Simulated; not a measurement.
## Geometry relaxation, with input and output: Ge$_{12}$Sb$_{7}$Te$_{24}$ (part 1 of 3)

Ge$_{12}$Sb$_{7}$Te$_{24}$ (defect cell, 43 atoms in the cell), computed with DFT PBE, scalar-relativistic, plane waves, PAW, spin-polarised.

The structure derives from a Materials Project entry. The run did not end well.

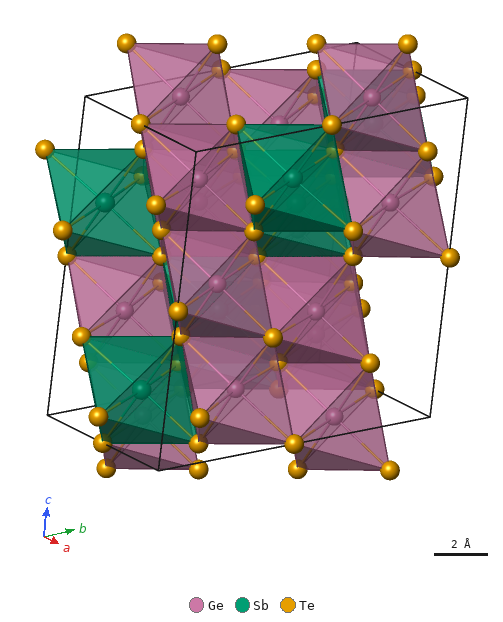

Figure 1. The starting structure (polyhedral view of the cell of the calculation, seen slightly off an axis; polyhedra are completed across the faces of the cell).

### Input file
```yaml
crystal:
  lattice:
    - [-2.642225, 6.09615, 8.154663]
    - [-2.642225, -6.09615, 8.154663]
    - [10.918211, 0.0, 8.154663]
  atoms:
    - { symbol: Ge, position: [0.330194, 0.830194, 0.171357] }
    - { symbol: Ge, position: [0.830194, 0.330194, 0.171357] }
    - { symbol: Ge, position: [0.330194, 0.330194, 0.671357] }
    - { symbol: Ge, position: [0.830194, 0.830194, 0.671357] }
    - { symbol: Ge, position: [0.25, 0.25, 0.0] }
    - { symbol: Ge, position: [0.75, 0.75, 0.0] }
    - { symbol: Ge, position: [0.25, 0.75, 0.5] }
    - { symbol: Ge, position: [0.75, 0.25, 0.5] }
    - { symbol: Ge, position: [0.169806, 0.169806, 0.328643] }
    - { symbol: Ge, position: [0.669806, 0.669806, 0.328643] }
    - { symbol: Ge, position: [0.169806, 0.669806, 0.828643] }
    - { symbol: Ge, position: [0.669806, 0.169806, 0.828643] }
    - { symbol: Sb, position: [0.415061, 0.415061, 0.332908] }
    - { symbol: Sb, position: [0.915061, 0.415061, 0.832908] }
    - { symbol: Sb, position: [0.415061, 0.915061, 0.832908] }
    - { symbol: Sb, position: [0.584939, 0.084939, 0.167092] }
    - { symbol: Sb, position: [0.084939, 0.584939, 0.167092] }
    - { symbol: Sb, position: [0.584939, 0.584939, 0.667092] }
    - { symbol: Sb, position: [0.084939, 0.084939, 0.667092] }
    - { symbol: Te, position: [0.0890778138, 0.0935004122, 0.1652328342], spin: 0.5 }
    - { symbol: Te, position: [0.588212, 0.588212, 0.167599] }
    - { symbol: Te, position: [0.088212, 0.588212, 0.667599] }
    - { symbol: Te, position: [0.588212, 0.088212, 0.667599] }
    - { symbol: Te, position: [0.5, 0.0, 0.0] }
    - { symbol: Te, position: [0.0, 0.5, 0.0] }
    - { symbol: Te, position: [0.5, 0.5, 0.5] }
    - { symbol: Te, position: [0.0007537127, 0.0039196776, 0.4992052944], spin: 0.5 }
    - { symbol: Te, position: [0.329489, 0.329489, 0.165301] }
    - { symbol: Te, position: [0.8306102844, 0.8252157484, 0.169230683], spin: 0.5 }
    - { symbol: Te, position: [0.329489, 0.829489, 0.665301] }
    - { symbol: Te, position: [0.829489, 0.329489, 0.665301] }
    - { symbol: Te, position: [0.75, 0.25, 0.0] }
    - { symbol: Te, position: [0.25, 0.75, 0.0] }
    - { symbol: Te, position: [0.7465350864, 0.7505167754, 0.5023591084], spin: 0.5 }
    - { symbol: Te, position: [0.25, 0.25, 0.5] }
    - { symbol: Te, position: [0.411788, 0.911788, 0.332401] }
    - { symbol: Te, position: [0.911788, 0.411788, 0.332401] }
    - { symbol: Te, position: [0.411788, 0.411788, 0.832401] }
    - { symbol: Te, position: [0.911788, 0.911788, 0.832401] }
    - { symbol: Te, position: [0.1636820873, 0.6758103774, 0.3352919069], spin: 0.5 }
    - { symbol: Te, position: [0.671737453, 0.171564665, 0.3352845742], spin: 0.5 }
    - { symbol: Te, position: [0.17051, 0.17051, 0.834699] }
    - { symbol: Te, position: [0.670511, 0.670511, 0.834699] }
magnetization:
  spin_polarized: true
basis:
  ecutwfc: 420
  fft_grid_basis: typed
kpoints:
  mp_grid: { grid: [1, 1, 1] }
hamiltonian:
  xc: pbe
  pseudopotentials: { kind: paw }
scf:
  occupations: { method: gaussian, width: 0.05 }
output:
  forces: true
  stress: false
  eigenvalues: false
  bader: false
  write_density: false
  volumetric_format: npy
  populations: true
relax:
  adjacent_minimum: "off"
  max_steps: 30
  f_tol: 0.05
```

Machine: 8 threads of Arm Neoverse N1, 98 GiB of memory available, shared host.

Launch command:
```bash
dft run input.yaml --threads 8 --pin off --max-ram 16384MiB --backend cpu --events-out ev --progress --plain --runs-dir out
```

### What the program printed
```
settings of this run that can trade accuracy for cost: output.eigenvalues: false. Do not mix this run's numbers with those of runs without the same settings; the input reference describes each key
Engine: dft, aarch64-unknown-linux-gnu
Pseudopotentials: kind: paw
Pseudopotential: Ge, paw, valence charge 14, recommended cutoff 420 eV (normal), Ge.paw
Pseudopotential: Sb, paw, valence charge 15, recommended cutoff 420 eV (normal), Sb.paw
Pseudopotential: Te, paw, valence charge 16, recommended cutoff 420 eV (normal), Te.paw
Functional definition: PBE
  parameter kappa = 0.804
  parameter beta = 0.06672455060314922
  exchange = pbe_x(kappa = kappa, mu = beta*pi^2/3)
  correlation = pbe_c(beta = beta)
Crystal: 43 atoms, lattice volume = 1348.234 Å³
Basis set: ecut = 420 eV, 26395 PW (Γ), exchange–correlation on 144×144×192 points (8 copies of the dense FFT grid, shifted against one another)
Bands: 396, of which v1, the nominal top of the filled ones, is band 329 counted from 1 (328 counted from 0)
Symmetry: 1 space group operations
Space group: P1 (ITA 1), of the structure as read, at distance tolerance 1.1e-4 Å
Magnetic group: BNS 1.1 (UNI 1), of the structure as read, at distance tolerance 1.1e-4 Å
k-points: 1
Non-local potential: Ge, projectors of the file, l = 0: 2, l = 1: 2, l = 2: 3, l = 3: 1
Non-local potential: Sb, projectors of the file, l = 0: 2, l = 1: 2, l = 2: 2, l = 3: 2
Non-local potential: Te, projectors of the file, l = 0: 2, l = 1: 2, l = 2: 2, l = 3: 2
PAW form: soft (Blöchl's): semilocal exchange-correlation on the pseudo side does not see the compensation charge
PAW one-centre angular grid: Ge, 590 points (default); XC on 64 Gauss nodes
PAW one-centre angular grid: Sb, 590 points (default); XC on 64 Gauss nodes
PAW one-centre angular grid: Te, 590 points (default); XC on 64 Gauss nodes
Initial density: superposition of atomic densities (chi_scale 0.1, normalization cell)
Starting moments: Σ|m| = 3 μB on 6 of 43 sites
Initial wavefunctions: pseudopotential atomic-orbital guess
Functional: x = pbe(κ = 0.804, μ = 0.2195149727645171), c = pbe(β = 0.06672455060314922)
iter 1 solved again at ethr=1.09e-3 eV; its pass at ethr=3.10e-3 eV (dr2=7.19e0 eV) is discarded
SCF iter   1: F=—  HF=-264449.792648 eV  |F-HF|=—  |Δ(HF+E_count)|=         —  Δρ=1.19e-2 (↑1.14e-2 ↓1.19e-2)  dr2=7.15e0  dr2_m=9.54e-1  M=0.796 μB ∫|m|=0.927 μB  β_m=0.30  ethr=1.09e-3  ⟨swp⟩=4.0  Hψ=3895  notcnv=0
preconditioner: auto → Kerker (q_TF=auto, 2.420 Å⁻¹)  [metal: Δε(μ)=0.017 eV  Ē_g=8.286 eV  σ=0.050 eV  W_gap=0.18  n_scr=314 (ndim 8)  ℏωp=15.2 eV  f_vac=0.042  D(μ)=27.95/eV (n_scr^D=174)]
spin=Collinear: Kerker preconditioning applied to the charge; magnetization (m = ρ↑ − ρ↓) channel mixes plain (no charge-response kernel on spin).
SCF iter   2: F=—  HF=-264449.271966 eV  |F-HF|=—  |Δ(HF+E_count)|=   5.21e-1  Δρ=8.69e-3 (↑8.40e-3 ↓8.69e-3)  dr2=4.14e0  dr2_m=4.74e-1  M=0.774 μB ∫|m|=0.899 μB  β_m=0.30  ethr=1.09e-3  ⟨swp⟩=1.0  Hψ=792  notcnv=0
SCF iter   3: F=—  HF=-264448.627019 eV  |F-HF|=—  |Δ(HF+E_count)|=   6.45e-1  Δρ=4.65e-3 (↑4.65e-3 ↓4.53e-3)  dr2=1.73e-1  dr2_m=2.36e-1  M=0.685 μB ∫|m|=0.838 μB  β_m=0.30  ethr=6.30e-4  ⟨swp⟩=5.0  Hψ=1272  notcnv=0
SCF iter   4: F=—  HF=-264448.635663 eV  |F-HF|=—  |Δ(HF+E_count)|=   8.64e-3  Δρ=3.23e-3 (↑3.22e-3 ↓3.23e-3)  dr2=8.31e-2  dr2_m=1.17e-1  M=0.704 μB ∫|m|=0.840 μB  β_m=0.30  ethr=2.63e-5  ⟨swp⟩=1.5  Hψ=922  notcnv=0  defer=1
SCF iter   5: F=—  HF=-264448.657555 eV  |F-HF|=—  |Δ(HF+E_count)|=   2.19e-2  Δρ=2.27e-3 (↑2.14e-3 ↓2.27e-3)  dr2=1.37e-2  dr2_m=5.85e-2  M=0.727 μB ∫|m|=0.849 μB  β_m=0.30  ethr=1.26e-5  ⟨swp⟩=2.0  Hψ=1127  notcnv=0  defer=1
SCF iter   6: F=—  HF=-264448.660627 eV  |F-HF|=—  |Δ(HF+E_count)|=   3.07e-3  Δρ=1.58e-3 (↑1.58e-3 ↓1.53e-3)  dr2=5.95e-3  dr2_m=2.92e-2  M=0.723 μB ∫|m|=0.844 μB  β_m=0.30  ethr=2.08e-6  ⟨swp⟩=2.0  Hψ=1248  notcnv=0  defer=1
SCF iter   7: F=—  HF=-264448.663180 eV  |F-HF|=—  |Δ(HF+E_count)|=   2.55e-3  Δρ=1.12e-3 (↑1.12e-3 ↓1.08e-3)  dr2=2.64e-3  dr2_m=1.46e-2  M=0.731 μB ∫|m|=0.848 μB  β_m=0.30  ethr=9.06e-7  ⟨swp⟩=2.0  Hψ=994  notcnv=0  defer=1
Mixer restart at iter 7: flushing history
spin-set hold released at iteration 7 (site moments contracting): the magnetisation degrees of freedom join the quasi-Newton model from the next iteration; the mixer history was flushed
SCF iter   8: F=—  HF=-264448.664690 eV  |F-HF|=—  |Δ(HF+E_count)|=   1.51e-3  Δρ=7.90e-4 (↑7.90e-4 ↓7.64e-4)  dr2=2.00e-3  dr2_m=7.30e-3  M=0.737 μB ∫|m|=0.852 μB  β_m=0.65  ethr=4.03e-7  ⟨swp⟩=1.0  Hψ=678  notcnv=0  defer=1
preconditioner: auto → Resta (q_TF=auto, 2.420 Å⁻¹)  ε∞=4.4  [insulator: Δε(μ)=0.070 eV  Ē_g=8.227 eV  σ=0.050 eV  W_gap=0.66  n_scr=314 (ndim 8)  ℏωp=15.2 eV  f_vac=0.049  D(μ)=19.86/eV (n_scr^D=102)  ε∞_Penn≈4.4]
spin=Collinear: Resta preconditioning applied to the charge; magnetization (m = ρ↑ − ρ↓) channel mixes plain (no charge-response kernel on spin).
SCF iter   9: F=—  HF=-264448.666824 eV  |F-HF|=—  |Δ(HF+E_count)|=   2.13e-3  Δρ=6.72e-5 (↑6.25e-5 ↓6.72e-5)  dr2=4.99e-4  dr2_m=2.51e-5  M=0.766 μB ∫|m|=0.881 μB  β_m=0.63  ethr=3.04e-7  ⟨swp⟩=2.0  Hψ=1053  notcnv=0  defer=1
SCF iter  10: F=—  HF=-264448.666891 eV  |F-HF|=—  |Δ(HF+E_count)|=   6.76e-5  Δρ=4.97e-5 (↑4.39e-5 ↓4.97e-5)  dr2=2.04e-4  dr2_m=1.77e-5  M=0.776 μB ∫|m|=0.892 μB  β_m=0.82  ethr=7.59e-8  ⟨swp⟩=2.0  Hψ=1139  notcnv=0  defer=111
SCF iter  11: F=—  HF=-264448.667044 eV  |F-HF|=—  |Δ(HF+E_count)|=   1.52e-4  Δρ=3.46e-5 (↑3.46e-5 ↓3.11e-5)  dr2=1.37e-4  dr2_m=6.62e-6  M=0.793 μB ∫|m|=0.914 μB  β_m=0.71  ethr=3.10e-8  ⟨swp⟩=2.0  Hψ=1026  notcnv=0  defer=111
SCF iter  12: F=—  HF=-264448.667079 eV  |F-HF|=—  |Δ(HF+E_count)|=   3.56e-5  Δρ=1.76e-5 (↑1.50e-5 ↓1.76e-5)  dr2=1.44e-5  dr2_m=2.75e-6  M=0.807 μB ∫|m|=0.932 μB  β_m=0.84  ethr=9.51e-9  ⟨swp⟩=2.0  Hψ=2042  notcnv=0
SCF iter  13: F=—  HF=-264448.667098 eV  |F-HF|=—  |Δ(HF+E_count)|=   1.89e-5  Δρ=1.10e-5 (↑9.89e-6 ↓1.10e-5)  dr2=2.55e-5  dr2_m=9.44e-7  M=0.816 μB ∫|m|=0.944 μB  β_m=0.74  ethr=2.19e-9  ⟨swp⟩=3.0  Hψ=1685  notcnv=0
SCF iter  14: F=—  HF=-264448.667100 eV  |F-HF|=—  |Δ(HF+E_count)|=   1.65e-6  Δρ=6.72e-6 (↑6.72e-6 ↓6.09e-6)  dr2=8.28e-7  dr2_m=4.59e-7  M=0.820 μB ∫|m|=0.949 μB  β_m=0.87  ethr=2.19e-9  ⟨swp⟩=3.0  Hψ=1573  notcnv=0
SCF iter  15: F=-264448.667101 eV  HF=-264448.667102 eV  |F-HF|=5.26e-7  |Δ(HF+E_count)|=   2.01e-6  Δρ=4.97e-6 (↑3.59e-6 ↓4.97e-6)  dr2=1.03e-6  dr2_m=1.90e-7  M=0.823 μB ∫|m|=0.954 μB  ethr=1.26e-10  ⟨swp⟩=3.0  Hψ=1464  notcnv=0
SCF 1 converged in 15 iterations: F = -264448.667101 eV  dr2 = 1.03e-6
  greatest PAW one-centre occupation: 0.998 electrons in one spin orbital (limit 2), on the Ge atom at site 4 (counted from 0), in its partial waves of l = 2
relax step   1: F+E_penalty+E_count = -264448.66710133 eV  Δ(F+E_penalty+E_count) = +0.000e0 eV  max|allowed force component| = 5.798e-1 eV/Å  Δτ_max = 0.0000 Å  (15 SCF iters, dr2 threshold 6.25e-5 eV, accepted)
Initial density: handed on by an earlier stage of this run
Starting moments: Σ|m| = 3 μB on 6 of 43 sites; this step starts from the density that it was given
Initial wavefunctions: those handed on with the density
iter 1 solved again at ethr=8.05e-5 eV; its pass at ethr=3.10e-3 eV (dr2=5.29e-1 eV) is discarded
```

Run time: the run behind this (43 atoms in its input) lasted 14 min of wall time on 8 threads of Arm Neoverse N1. The machine was shared, and the program was a development build.
